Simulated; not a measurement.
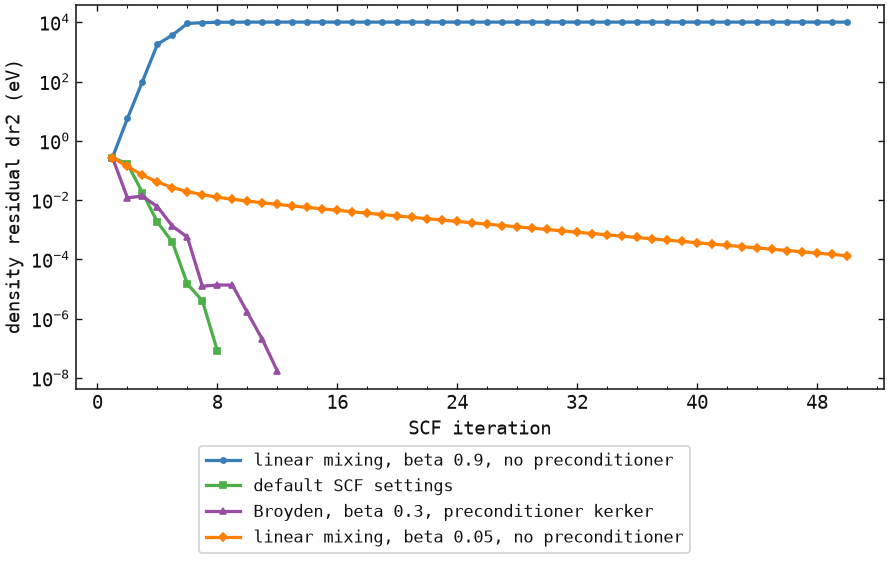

The same cell was run with different SCF settings; each curve is one run.
NiS (P6_3/mmc, 4 atoms in the cell); DFT, r2SCAN, PAW, plane waves, scalar-relativistic; cutoff 500 eV, 6×6×4 k-mesh, Fermi–Dirac smearing of 0.02 eV, no spin polarisation.
All start from atomic densities corrected by a trained network.

### Which runs converged, and in how many iterations?

“default SCF settings” converged in 8 iterations. “Broyden, beta 0.3, preconditioner kerker” converged in 12 iterations. “linear mixing, beta 0.9, no preconditioner” stopped unconverged after 50 (the residual grew by about 5 orders of magnitude and ended in a two-step oscillation of the energy, not drawn). “linear mixing, beta 0.05, no preconditioner” stopped unconverged after 50 (slow but unfinished convergence).

### Which is quickest by iteration count?

“default SCF settings”, with 8 against 12 for the next.

The converged runs agree in energy within 1 meV per atom.

Timing: 4 timed runs behind this (inputs of 4 atoms; 2 unconverged or failed) lasted 1.3 to 20 s of wall time each, on 2 threads of AMD EPYC 9R45 (Zen 5). The hosts were shared, so the times are rough. The program was a development build.
